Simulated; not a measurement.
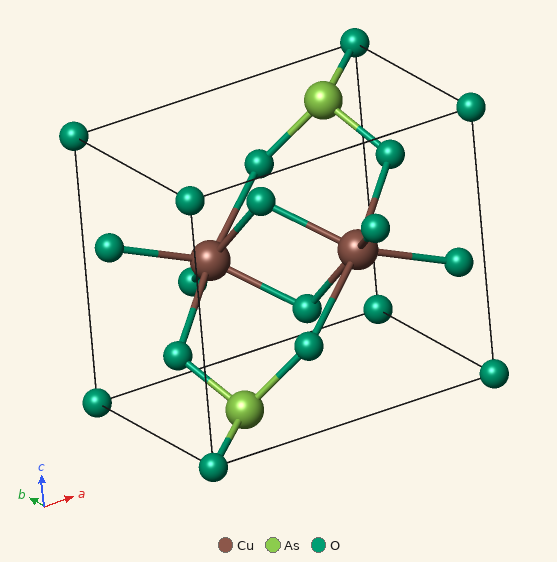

We look at a ball-and-stick model of the crystal slightly off an axis. The frame is the simulation cell; atoms at its boundary are shown with their periodic copies.

```xyz
11
Lattice="3.5433 4.1318 0.0000 3.5433 -4.1318 0.0000 1.6780 0.0000 -4.5593" Properties=species:S:1:pos:R:3 pbc="T T T"
Cu    4.3823   -1.5370   -2.2797
Cu    4.3823    1.5370   -2.2797
As    1.6051    0.0000   -0.4331
As    7.1596    0.0000   -4.1262
O     0.0000    0.0000    0.0000
O     4.0921    0.0000   -3.4742
O     4.6726    0.0000   -1.0851
O     2.1029    1.3635   -1.3815
O     6.6617    1.3635   -3.1778
O     6.6617   -1.3635   -3.1778
O     2.1029   -1.3635   -1.3815
```

The calculation used DFT, PAW plane waves, r2SCAN+U, with plane-wave cutoff 500 eV, a 4×4×4 grid in reciprocal space, Fermi-Dirac smearing of 0.1 eV, U_eff = 6.90 eV on Cu d, collinear spins.

Describe the magnetic solution.

Answer. In the lowest state found: antiferromagnetic (within this cell). Site moments: 1 Cu +0.8 μB and 1 Cu −0.8 μB. The net spin moment of the whole cell is 0.0 μB.

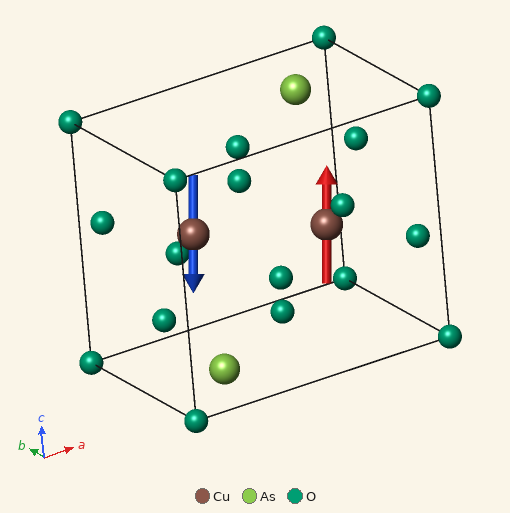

Arrows are the site magnetic moments above 0.25 μB (those induced on non-metal atoms are left out); longer means larger, and red and blue are up and down (without spin-orbit coupling the axis itself is arbitrary).

About the cell: it is a measured structure from the Crystallography Open Database, scaled to 99.5 % of the listed volume, and it is unrelaxed. The program was used for an electronic-structure calculation on it.

At this level of theory the cell isn't at rest (force components up to 4.4 eV/Å), so its distances can differ from those at equilibrium, the more so the softer the solid, and its magnetic state may change on relaxation.

Cost: the run behind this (11 atoms in its input) needed 1.8 min of wall time on 2 threads (processor not recorded). The program was a development build.
